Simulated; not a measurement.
A structure file:

```xyz
32
Lattice="6.3182 0.0000 0.0000 0.0000 6.3182 0.0000 0.0000 0.0000 10.9353" Properties=species:S:1:pos:R:3 pbc="T T T"
Al    0.0000    0.0000    7.2711
Al    0.0000    0.0000    2.8034
Ga    1.5795    1.5795    0.5696
Ga    1.5795    1.5795    5.0373
Ga    4.7386    1.5795    0.5696
Ga    4.7386    1.5795    5.0373
Ga    0.0000    3.1591    7.2711
Ga    0.0000    3.1591    2.8034
N     4.7068    3.1591    1.7090
N     4.7068    3.1591    6.1766
N     1.6113    3.1591    1.7090
N     1.6113    3.1591    6.1766
N     0.0000    1.5478    8.3655
N     0.0000    1.5478    3.8979
N     0.0000    4.7704    8.3655
N     0.0000    4.7704    3.8979
Al    3.1591    3.1591    7.2711
Al    3.1591    3.1591    2.8034
Ga    4.7386    4.7386    0.5696
Ga    4.7386    4.7386    5.0373
Ga    1.5795    4.7386    0.5696
Ga    1.5795    4.7386    5.0373
Ga    3.1591    0.0000    7.2711
Ga    3.1591    0.0000    2.8034
N     1.5478    0.0000    1.7090
N     1.5478    0.0000    6.1766
N     4.7704    0.0000    1.7090
N     4.7704    0.0000    6.1766
N     3.1591    4.7068    8.3655
N     3.1591    4.7068    3.8979
N     3.1591    1.6113    8.3655
N     3.1591    1.6113    3.8979
```

Work out the structure from the coordinates.

Answer. Chemical formula AlGa₃N₄. It belongs to space group Cmm2 (No. 35) and has a base-centred orthorhombic lattice. With Z = 4, the cell contains 4 Al, 12 Ga, 16 N. Al is coordinated by four N in a tetrahedral arrangement at 1.90 Å. With all contacts inside bonding distance counted, the coordination numbers are Ga 2 to 4 (mean 3.3) and N 2 to 4 (mean 3.5). The contacts within bonding distance build AlGa3N4 layers parallel to (001).

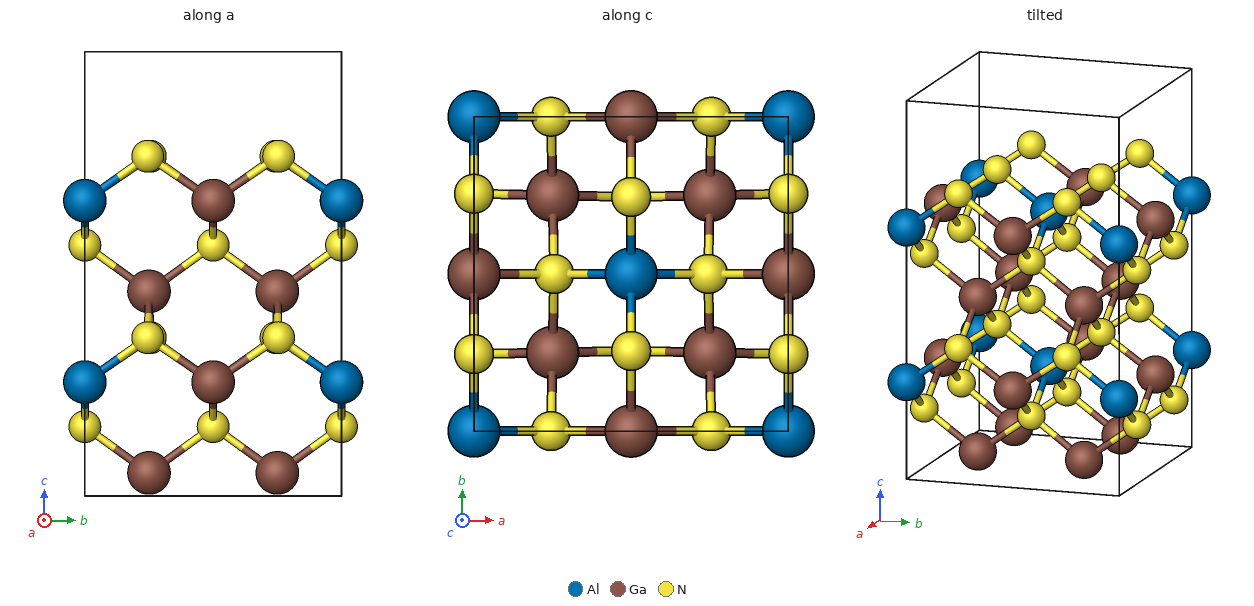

Structure drawing (ball-and-stick), viewed along the a axis, along the c axis and slightly off an axis. The outline marks the conventional unit cell. Colours: aluminium blue, gallium brown, nitrogen yellow.

The model was built from a structure listed in the Materials Project. The crystal was then opened or pressed together across a cut. The program was used for an electronic-structure calculation on it.

At this level of theory the run's own cell isn't at rest (forces up to 2.1 eV/Å), so its distances can differ from those at equilibrium, the more so the softer the solid.

The PBEsol single point behind this (16 atoms in its input) took 45 s on 2 threads of Arm Neoverse V1, with a peak memory of 0.65 GiB. Launch command: `dft run input.yaml --threads 2 --pin off --max-ram 5120MiB --backend cpu --events-out ev --progress --plain --runs-dir out`. The host was shared, and the program was a development build.
